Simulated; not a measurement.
# Run report: Li₃TaO₄, geometry relaxation (part 2 of 2)

Continued. System: Li₃TaO₄ (I4/mmm, 8 atoms in the cell). Method: DFT PBEsol, scalar-relativistic, plane waves, PAW, no spin polarisation; cutoff 420 eV, 10×10×10 k-mesh, Gaussian smearing of 0.02 eV. The structure derives from a Materials Project entry.

Geometry of the input (Å; fractional positions):
```
-2.0648  2.0648  4.3590
2.0648  -2.0648  4.3590
2.0648  2.0648  -4.3590
Li 0.5000  0.5000  0.0000
Li 0.2500  0.7500  0.5000
Li 0.7500  0.2500  0.5000
Ta 0.0000  0.0000  0.0000
O  0.0000  0.5000  0.5000
O  0.7779  0.7779  0.0000
O  0.5000  0.0000  0.5000
O  0.2221  0.2221  -0.0000
```

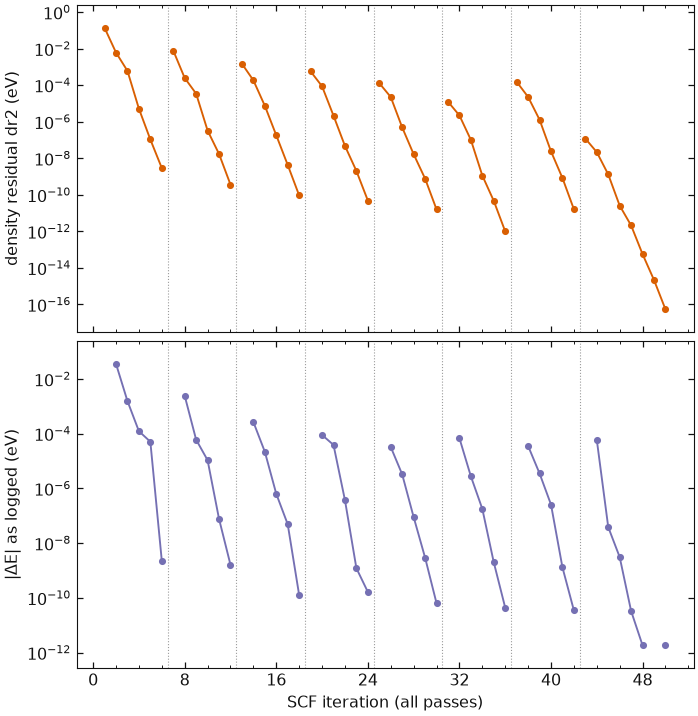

Fig. 1: Convergence of the self-consistent field: density residual dr2 and size of the energy change against the SCF iteration. The dotted lines part the SCF passes of the relaxation: geometry steps, rejected trials and re-solves on a re-selected basis. The 8 passes take 6 to 8 iterations each, 50 in all.

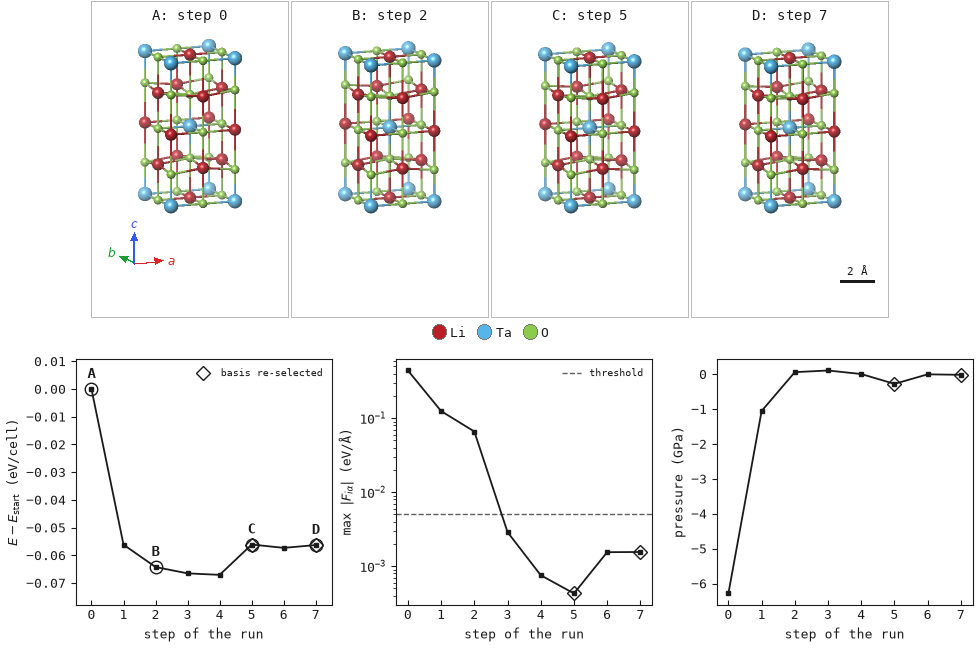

Fig. 2: Frames of the relaxation (ball-and-stick view of the cell 2 times as large as that of the calculation, set on its symmetry axes, seen slightly off an axis) above the curves, on which the letters mark them (the first geometry is step 0 here and step 1 in the log).

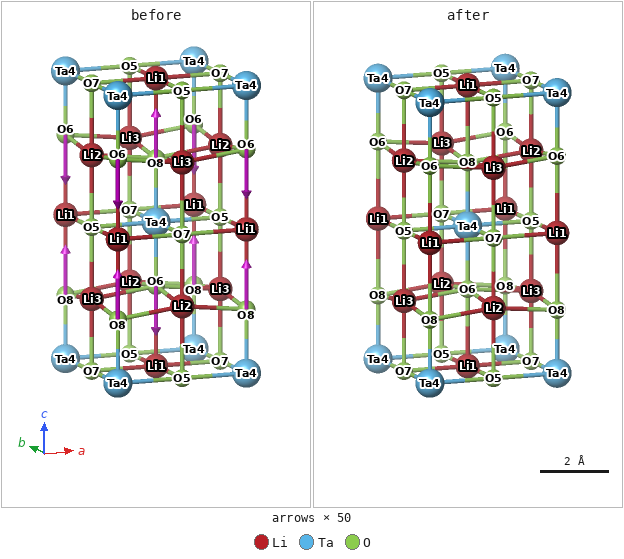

Fig. 3: Before (left) and after (right) the relaxation, at one scale (ball-and-stick view of the cell 2 times as large as that of the calculation, set on its symmetry axes, seen slightly off an axis). The pink arrows give the displacements (without the part carried along by the change of the cell), magnified 50 times. Over 5 geometry steps the energy falls by 57.3 meV per cell of the calculation. Largest force component: 0.44 eV/Å at the start, 0.0016 eV/Å at the end. The pressure goes from −6.28 to −0.02 GPa. 1 further SCF at an unchanged geometry re-selected the plane-wave basis for the new cell. The largest moves relative to the cell, 0.031 Å, are those of O6 and O8. Li and Ta stay in place. The volume changes by −4.5 %, with a = b 4.130 → 4.085 Å (−1.1 %), c 8.718 → 8.506 Å (−2.4 %). Among the contacts that change: Li1–O6 2.422 → 2.333 Å, Li2–O5 2.179 → 2.126 Å, Li2–O6 2.079 → 2.053 Å, Ta4–O5 2.065 → 2.042 Å. The space group stays I4/mmm (No. 139). The energy change given includes the shifts at the re-selections in mid-walk, which come without any move. A last SCF at the same geometry on a re-selected plane-wave basis shifts the energy by +1.0 meV per cell of the calculation. (Atoms are counted from 1 in the order of the input.)

```
basis re-selected at this cell: Δ(F+E_penalty+E_count) = +1.016e-3 eV, ΔP = -0.013 GPa vs the last step (what re-selecting the basis moved, of the pressure what is left beyond the Pulay correction that the steps carried, after the strain that the cell walked since its last selection, with what the two solves' SCF thresholds leave and, on support functions, any second-order correction that the steps lacked; it is no measure of the basis error at this ecutwfc). This SCF's stress stands 2.65e-2 GPa from its target on what of the cell is left free (relax.cell.stress_tol is 5.00e-2 GPa) and its largest allowed force component is 1.55e-3 eV/Å (relax.f_tol is 5.00e-3 eV/Å): within both
SCF converged after 8 iterations
Free energy (F): -12668.609822 eV
Harris-Foulkes:  -12668.609822 eV  (|F-HF|=1.82e-12)
Internal energy: -12668.609822 eV  (E = F + TS)
E sigma→0 (E₀):  -12668.609822 eV
Fermi energy:    8.451793 eV
--- Per-component energies (eV) ---
  E_band       = -434.718514
  E_kinetic    = 1134.653458
  E_local      = -2392.622208  (includes V_loc(G=0)·N_el)
  E_nonlocal   = 111.022101
  E_hartree    = 814.407543
  E_xc         = -543.069090
  E_vxc        = -622.851191  (∫ρ·V_xc dr)
  E_paw        = -8941.357410  (= ΣΔE_a)
  E_vpaw       = -293.745841  (= ΣTr[D̂ρ^β])
  E_aug_tail   = 0.010082  (compensation charges beyond the density's cutoff)
  E_ewald      = -2852.009095
  E_core_change = 0.354798  (= ΣΔE_core)
  E_smearing   = -0.000000  (= −TS)
  E_closure    = 0.000000  (closes the sum)
  Σ components = -12668.609822   (vs F -12668.609822, Δ=0.00e0)
--- Forces (eV/Å), atoms counted from 1 ---
  atom   1  Li     0.00000000    -0.00000000     0.00000000
  atom   2  Li     0.00000000     0.00000000     0.00000000
  atom   3  Li     0.00000000     0.00000000     0.00000000
  atom   4  Ta    -0.00000000    -0.00000000     0.00000000
  atom   5  O      0.00000000     0.00000000    -0.00000000
  atom   6  O      0.00000000     0.00000000    -0.00155366
  atom   7  O      0.00000000     0.00000000     0.00000000
  atom   8  O      0.00000000    -0.00000000     0.00155366
  max |Σ_I F_I| component: 6.94e-18 eV/Å
--- Stress (GPa, compression-positive) ---
       -0.009942       0.000000       0.000000
        0.000000      -0.009942       0.000000
       -0.000000      -0.000000      -0.026476
  P = ⅓ Tr σ = -0.0155 GPa (-0.155 kbar)
--- Band table (eV; the first three rows and the last of 102) ---
  k-point 0: bands = ["-59.8280", "-35.1793", "-34.2010", "-34.1671", "-26.4907", "-26.4907", "-26.3182", "-10.3601", "-9.8058", "-8.6380", "-7.1741", "3.7762", "4.1282", "4.1282", "4.2087", "4.2087", "4.7464", "5.6320", "5.6320", "5.6405", "7.4769", "7.4769", "7.6042", "9.2389", "11.8948", "11.8948", "13.4762", "14.2365", "16.3274", "19.1843", "20.3375"]
  k-point 1: bands = ["-59.8279", "-35.1792", "-34.1994", "-34.1686", "-26.4976", "-26.4972", "-26.3179", "-10.2628", "-9.7468", "-8.6232", "-7.2178", "3.6001", "3.8545", "3.9808", "4.0803", "4.6378", "4.6840", "5.2136", "5.4354", "5.8800", "7.2382", "7.4620", "7.5313", "9.7361", "12.0040", "12.0230", "14.0409", "14.6041", "16.5811", "19.1136", "19.5397"]
  k-point 2: bands = ["-59.8278", "-35.1789", "-34.1950", "-34.1725", "-26.5154", "-26.5143", "-26.3170", "-9.9928", "-9.5872", "-8.5870", "-7.3289", "3.2711", "3.4966", "3.5629", "3.6220", "3.9658", "4.8695", "5.3840", "5.4397", "6.3267", "6.6908", "7.3377", "7.4853", "10.7954", "12.3026", "12.3624", "15.3614", "15.4017", "17.2441", "18.4114", "18.4501"]
  k-point 101: bands = ["-59.8280", "-35.1789", "-34.2019", "-34.1676", "-26.4912", "-26.4912", "-26.3196", "-10.2885", "-9.7788", "-8.1676", "-7.8514", "3.5946", "3.5946", "4.2054", "4.8443", "5.4425", "5.7040", "5.7040", "5.9777", "5.9777", "6.0348", "6.0348", "7.2190", "9.3038", "11.5338", "11.5338", "13.4717", "14.0620", "17.5733", "18.9140", "20.8982"]
--- Relaxed structure (6 steps of the walk, 6 accepted, 2 SCFs on fresh bases) ---
  F+E_penalty+E_count = -12668.60982156 eV   max|allowed force component| = 1.554e-3 eV/Å   (the final SCF, on the basis selected at the relaxed cell)
  cell:  # Å, volume = 70.9537 Å³
    - [-2.0422644307962905, 2.0422644307962905, 4.252959293977649]
    - [2.0422644307962905, -2.0422644307962905, 4.252959293977649]
    - [2.0422644307962905, 2.0422644307962905, -4.252959293977649]
  atoms:
    - { symbol: Li, position: [0.49999999999999994, 0.49999999999999994, -3.039296893896771e-36] }
    - { symbol: Li, position: [0.24999999999999997, 0.75, 0.5] }
    - { symbol: Li, position: [0.75, 0.24999999999999997, 0.5] }
    - { symbol: Ta, position: [5.2854799633852253e-20, 5.285479963385223e-20, -2.3182025317517496e-35] }
    - { symbol: O, position: [5.285479963385225e-20, 0.5, 0.5] }
    - { symbol: O, position: [0.7742593276994383, 0.7742593276994383, -1.272643040240724e-35] }
    - { symbol: O, position: [0.5, 5.285479963385226e-20, 0.5] }
    - { symbol: O, position: [0.22574067230056158, 0.22574067230056158, -2.577967227747365e-35] }
```

Trajectory as extended XYZ (Å, eV, eV/Å), 8 frames, from step=1 to step=8:
```
8
Lattice="-2.0648 2.0648 4.3590 2.0648 -2.0648 4.3590 2.0648 2.0648 -4.3590" Properties=species:S:1:pos:R:3:forces:R:3 step=1 energy=-12668.55353 pressure_GPa=-6.28
Li    0.0000    0.0000    4.3590    0.0000   0.0000   0.0000
Li    2.0648    0.0000    2.1795    0.0000   0.0000   0.0000
Li    0.0000    2.0648    2.1795    0.0000   0.0000   0.0000
Ta    0.0000    0.0000    0.0000    0.0000   0.0000   0.0000
O     2.0648    0.0000    0.0000    0.0000   0.0000   0.0000
O     0.0000    0.0000    6.7813    0.0000   0.0000   0.4407
O     0.0000    2.0648    0.0000    0.0000   0.0000   0.0000
O     0.0000    0.0000    1.9366    0.0000   0.0000  -0.4407
8
Lattice="-2.0461 2.0461 4.3183 2.0461 -2.0461 4.3183 2.0461 2.0461 -4.3183" Properties=species:S:1:pos:R:3:forces:R:3 step=2 energy=-12668.60969 pressure_GPa=-1.05
Li    0.0000    0.0000    4.3183    0.0000   0.0000   0.0000
Li    2.0461    0.0000    2.1591    0.0000   0.0000   0.0000
Li    0.0000    2.0461    2.1591    0.0000   0.0000   0.0000
Ta    0.0000    0.0000    0.0000    0.0000   0.0000   0.0000
O     2.0461    0.0000    0.0000    0.0000   0.0000   0.0000
O     0.0000    0.0000    6.7193    0.0000   0.0000  -0.1247
O     0.0000    2.0461    0.0000    0.0000   0.0000   0.0000
O     0.0000    0.0000    1.9173    0.0000   0.0000   0.1247
8
Lattice="-2.0409 2.0409 4.2936 2.0409 -2.0409 4.2936 2.0409 2.0409 -4.2936" Properties=species:S:1:pos:R:3:forces:R:3 step=3 energy=-12668.61775 pressure_GPa=0.06
Li    0.0000    0.0000    4.2936    0.0000   0.0000   0.0000
Li    2.0409    0.0000    2.1468    0.0000   0.0000   0.0000
Li    0.0000    2.0409    2.1468    0.0000   0.0000   0.0000
Ta    0.0000    0.0000    0.0000    0.0000   0.0000   0.0000
O     2.0409    0.0000    0.0000    0.0000   0.0000   0.0000
O     0.0000    0.0000    6.6680    0.0000   0.0000  -0.0660
O     0.0000    2.0409    0.0000    0.0000   0.0000   0.0000
O     0.0000    0.0000    1.9192    0.0000   0.0000   0.0660
8
Lattice="-2.0412 2.0412 4.2747 2.0412 -2.0412 4.2747 2.0412 2.0412 -4.2747" Properties=species:S:1:pos:R:3:forces:R:3 step=4 energy=-12668.62004 pressure_GPa=0.11
Li    0.0000    0.0000    4.2747    0.0000   0.0000   0.0000
Li    2.0412    0.0000    2.1374    0.0000   0.0000   0.0000
Li    0.0000    2.0412    2.1374    0.0000   0.0000   0.0000
Ta    0.0000    0.0000    0.0000    0.0000   0.0000   0.0000
O     2.0412    0.0000    0.0000    0.0000   0.0000   0.0000
O     0.0000    0.0000    6.6286    0.0000   0.0000  -0.0029
O     0.0000    2.0412    0.0000    0.0000   0.0000   0.0000
O     0.0000    0.0000    1.9208    0.0000   0.0000   0.0029
8
Lattice="-2.0428 2.0428 4.2639 2.0428 -2.0428 4.2639 2.0428 2.0428 -4.2639" Properties=species:S:1:pos:R:3:forces:R:3 step=5 energy=-12668.62058 pressure_GPa=0.01
Li    0.0000    0.0000    4.2639    0.0000   0.0000   0.0000
Li    2.0428    0.0000    2.1320    0.0000   0.0000   0.0000
Li    0.0000    2.0428    2.1320    0.0000   0.0000   0.0000
Ta    0.0000    0.0000    0.0000    0.0000   0.0000   0.0000
O     2.0428    0.0000    0.0000    0.0000   0.0000   0.0000
O     0.0000    0.0000    6.6074    0.0000   0.0000  -0.0008
O     0.0000    2.0428    0.0000    0.0000   0.0000   0.0000
O     0.0000    0.0000    1.9204    0.0000   0.0000   0.0008
8
Lattice="-2.0428 2.0428 4.2639 2.0428 -2.0428 4.2639 2.0428 2.0428 -4.2639" Properties=species:S:1:pos:R:3:forces:R:3 step=6 energy=-12668.60962 pressure_GPa=-0.28
Li    0.0000    0.0000    4.2639    0.0000   0.0000   0.0000
Li    2.0428    0.0000    2.1320    0.0000   0.0000   0.0000
Li    0.0000    2.0428    2.1320    0.0000   0.0000   0.0000
Ta    0.0000    0.0000    0.0000    0.0000   0.0000   0.0000
O     2.0428    0.0000    0.0000    0.0000   0.0000   0.0000
O     0.0000    0.0000    6.6074    0.0000   0.0000  -0.0004
O     0.0000    2.0428    0.0000    0.0000   0.0000   0.0000
O     0.0000    0.0000    1.9204    0.0000   0.0000   0.0004
8
Lattice="-2.0423 2.0423 4.2530 2.0423 -2.0423 4.2530 2.0423 2.0423 -4.2530" Properties=species:S:1:pos:R:3:forces:R:3 step=7 energy=-12668.61084 pressure_GPa=-0.00
Li    0.0000    0.0000    4.2530    0.0000   0.0000   0.0000
Li    2.0423    0.0000    2.1265    0.0000   0.0000   0.0000
Li    0.0000    2.0423    2.1265    0.0000   0.0000   0.0000
Ta    0.0000    0.0000    0.0000    0.0000   0.0000   0.0000
O     2.0423    0.0000    0.0000    0.0000   0.0000   0.0000
O     0.0000    0.0000    6.5858    0.0000   0.0000  -0.0015
O     0.0000    2.0423    0.0000    0.0000   0.0000   0.0000
O     0.0000    0.0000    1.9201    0.0000   0.0000   0.0015
8
Lattice="-2.0423 2.0423 4.2530 2.0423 -2.0423 4.2530 2.0423 2.0423 -4.2530" Properties=species:S:1:pos:R:3:forces:R:3 step=8 energy=-12668.60982 pressure_GPa=-0.02
Li    0.0000    0.0000    4.2530    0.0000   0.0000   0.0000
Li    2.0423    0.0000    2.1265    0.0000   0.0000   0.0000
Li    0.0000    2.0423    2.1265    0.0000   0.0000   0.0000
Ta    0.0000    0.0000    0.0000    0.0000   0.0000   0.0000
O     2.0423    0.0000    0.0000    0.0000   0.0000   0.0000
O     0.0000    0.0000    6.5858    0.0000   0.0000  -0.0016
O     0.0000    2.0423    0.0000    0.0000   0.0000   0.0000
O     0.0000    0.0000    1.9201    0.0000   0.0000   0.0016
```

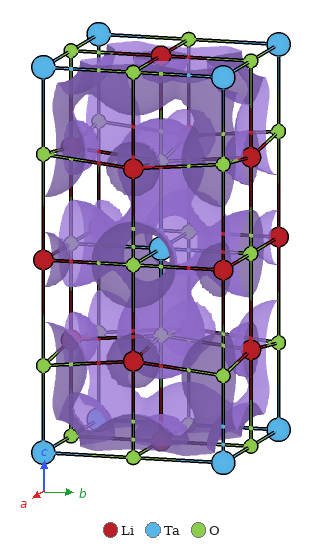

Fig. 4: Isosurface of the valence charge density (pseudo) at 0.4 e/Å³ (purple), seen slightly off an axis. Sticks mark near contacts. The outline is the cell set on symmetry axes. At this value the density is joined into sheets; it holds about 85 % of the electrons treated as valence (semicore included). It is pinched off along the Li–O (2.04 Å) and Li–O (2.13 Å) contacts. On the grid the lowest density along these lines, outside the cores, is 1 e/Å³ (Ta–O, 1.92 Å), 0.23 e/Å³ (Li–O, 2.04 Å), 0.74 e/Å³ (Ta–O, 2.04 Å) and 0.18 e/Å³ (Li–O, 2.13 Å). In a PAW calculation such maps are meaningful between the atoms, not at the nuclei.

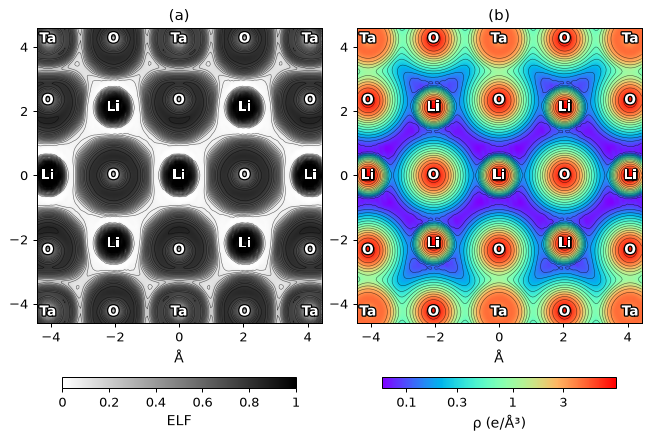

Fig. 5: (a) electron localisation function; (b) valence electron density on the (010) plane of the conventional cell. Ta–O (1.92 Å): the density is about 1.1 e/Å³ at the midpoint; the ELF peaks at about 0.80 in the valence shell of O, 0.6 Å from its nucleus, and drops to about 0.25 between the two atoms. Li–O (2.04 Å): ρ at the midpoint is about 0.3 e/Å³; the ELF is about 0.50 at the midpoint. Ta–O (2.04 Å): ρ at the midpoint is about 0.76 e/Å³; the ELF peaks at about 0.80 in the valence shell of O, 0.6 Å from its nucleus, and drops to about 0.20 between the two atoms. Li–O (2.13 Å): the density is about 0.25 e/Å³ at the midpoint; the ELF is about 0.45 at the midpoint. Li–O (2.33 Å): ρ is about 0.16 e/Å³ halfway; the ELF is about 0.45 at the midpoint (a closed-shell, largely ionic contact). Away from the nuclei the density in this plane falls to 0.06 e/Å³ at its lowest. The strong features right at Li and Ta lie inside the PAW spheres (semicore, d or f shells) and say nothing about bonding.

Key numbers:

```tsv
quantity	value
outcome	converged
space group (tolerance 0.01 Å)	I4/mmm (139)
electrons treated	46
free energy	−12668.6098 eV
Fermi energy	8.452 eV
gap on the k-point mesh	1.57 eV
pressure	−0.02 GPa
final volume	70.95 Å³
largest force (length of the vector) at the end	0.002 eV/Å
final cell	a = 5.141 Å, b = 5.141 Å, c = 5.141 Å, α = 133.19°, β = 133.19°, γ = 68.36°
wall time	22 s (CPU time 42 s)
peak memory	0.57 GiB
```

Notes:

Spin–orbit coupling is left out, which matters for Ta.
